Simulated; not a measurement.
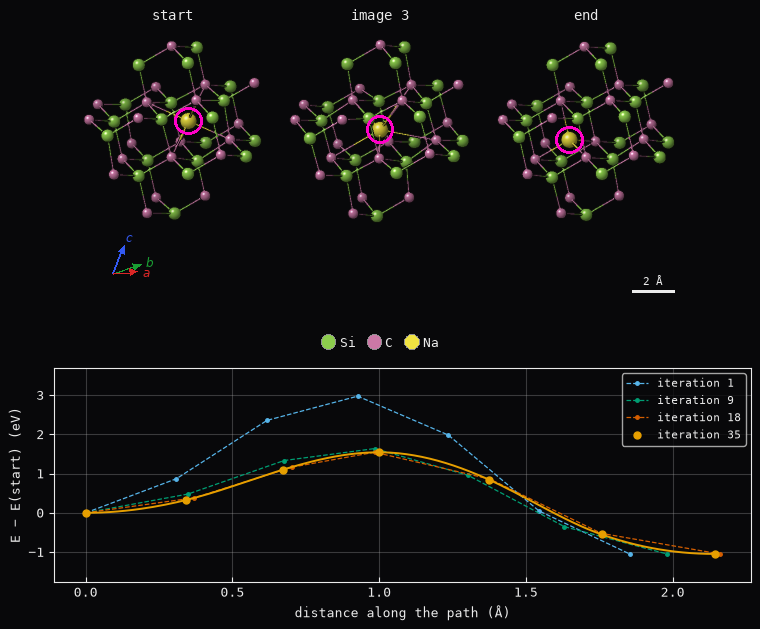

NEB run on SiC with an interstitial Na (17 atoms in the cell, charge +1). Images are numbered from 0 (start) to 6 (end). The plot follows the band through its iterations. Style: ball-and-stick. Shown: the atoms within 4.5 Å of the middle of the path, from a free direction. The moving atom is ringed, with any periodic copies. Bonds to atoms that aren't drawn are left out.

Computed with an electronic-structure code, DFT PBE, scalar-relativistic, plane waves, PAW. Set-up: plane-wave cutoff 420 eV; k-point mesh 2 × 2 × 2; Gaussian smearing 0.02 eV; 5 movable images; climbing image; force threshold 0.03 eV/Å; iteration limit 80; optimiser FIRE; starting path by straight interpolation.

Q: How did the profile develop, and is the result final?

A: The run is converged, with reservations. The band converged in 35 iterations. The climbing image converged on the top of the path. A check of its curvatures didn't confirm a first-order saddle. The first iteration put the highest image at 2.97 eV. The highest point, image 3, lies 1.54 eV above the start and 2.59 eV above the end; the end is at −1.05 eV relative to the start.

Limits of the set-up: the periodic images lie only 6.1 Å apart, so the values are limited by the cell's size; the cell is charged, on a uniform background, and energies carry no finite-size correction.

PAW datasets: the set soft_1.

The PBE path search behind this (17 atoms in its input) took 11 min on one thread of Arm Neoverse V1, with a peak memory of 0.59 GiB. The command was `dft run input.yaml --threads 1 --pin off --max-ram 3072MiB --backend cpu --events-out ev --progress --plain --runs-dir out`. The host was shared, so the time is rough. The program was a development build.
